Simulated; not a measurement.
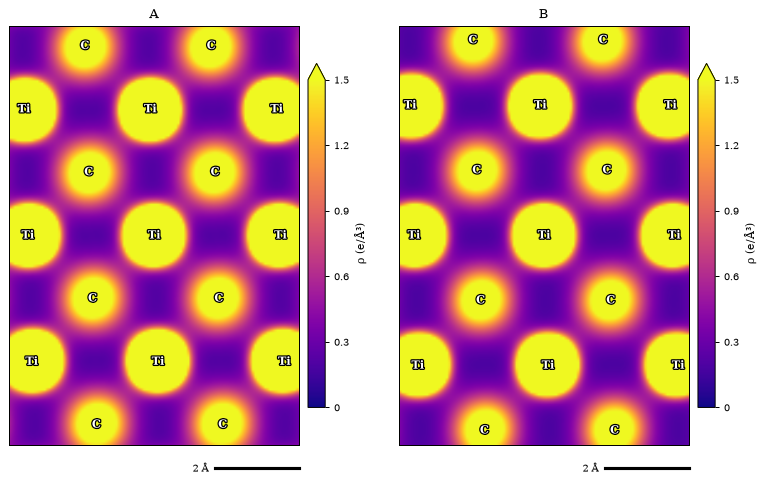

TiC. The valence charge density (pseudo) of two cells that differ in size, on the (101) plane of each (indices in the axes of the calculation cell), at one length scale and on one colour scale: B has 10.8 Å³ an atom and A 9.8.

Space group I4/mmm; computed without spin polarisation.

Level of theory: DFT r2SCAN, scalar-relativistic, plane waves, PAW.

Core electrons are frozen (PAW), and the valence fields are smoothed inside the atomic spheres.

The larger cell:

```xyz
2
Lattice="0.0000 2.2289 2.1640 2.2289 0.0000 2.1640 2.2289 2.2289 0.0000" Properties=species:S:1:pos:R:3 pbc="T T T"
Ti    0.0000    0.0000    0.0000
C     2.2289    2.2289    2.1640
```

The smaller cell: a = 3.015 Å, b = 3.015 Å, c = 3.060 Å, α = 59.50°, β = 59.50°, γ = 61.00°.

### What changes from the larger cell to the smaller?

From the larger cell to the smaller, the shortest Ti–C contact goes from 2.16 to 2.10 Å, and the density at its midpoint from 0.52 to 0.59 e/Å³; the pressure goes from −13 to 9 GPa.

Cost: of two timed runs behind this (r2SCAN single point; inputs of 2 atoms), the shorter needed 14 s of wall time and the longer 16 s, on one thread of Intel Xeon at 2.7 GHz. The hosts were shared with other jobs. The program was a development build.
